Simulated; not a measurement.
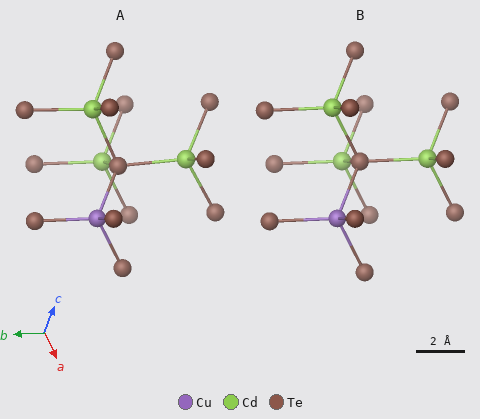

Two geometries of a defect cell of composition Cd15CuTe16, drawn at one scale. One is the start of a relaxation, the other its converged end. Style: ball-and-stick. Shown: the atoms within 5.0 Å of the atom that moves most (axes of the cell of the calculation (origin shifted)), from a free direction.

All numbers below come from an electronic-structure code, DFT PBE, scalar-relativistic, plane waves, PAW. Set-up: plane-wave cutoff 420 eV; k-point mesh 2 × 2 × 2; occupations gaussian; smearing width 0.02 eV; mesh shifted by (0.5, 0.5, 0.5); collinear spin; atoms relaxed in a fixed cell; force threshold 0.03 eV/Å; at most 40 steps.

Which one is relaxed?

Structure A is the relaxed one. Over 3 geometry steps the energy falls by 0.391 eV per cell of the calculation. Largest force component: 0.42 eV/Å at the start, 0.0026 eV/Å at the end. The largest moves, 0.22 Å, are those of Te atoms. By element the largest moves are Te 0.22 Å, Cd 0.07 Å. Cu stays in place. The cell doesn't change. Some distances before and after: Cu–Te 2.867 → 2.646 Å, Cd–Te 2.867 → 2.893 Å. Bond angles that change, for instance: Te–Cd–Te 109.5° → 114.0°, Cd–Te–Cd 109.5° → 105.5°, Cu–Te–Cd 109.5° → 113.2°.

Cost: the PBE relaxation behind this (32 atoms in its input) took 5.4 min of wall time on 8 threads of Arm Neoverse V1, with a peak memory of 7 GiB. The command was `dft run input.yaml --threads 8 --pin off --max-ram 16384MiB --backend cpu --events-out ev --progress --plain --runs-dir out`. The host was shared, so the time is rough. The program was a development build.
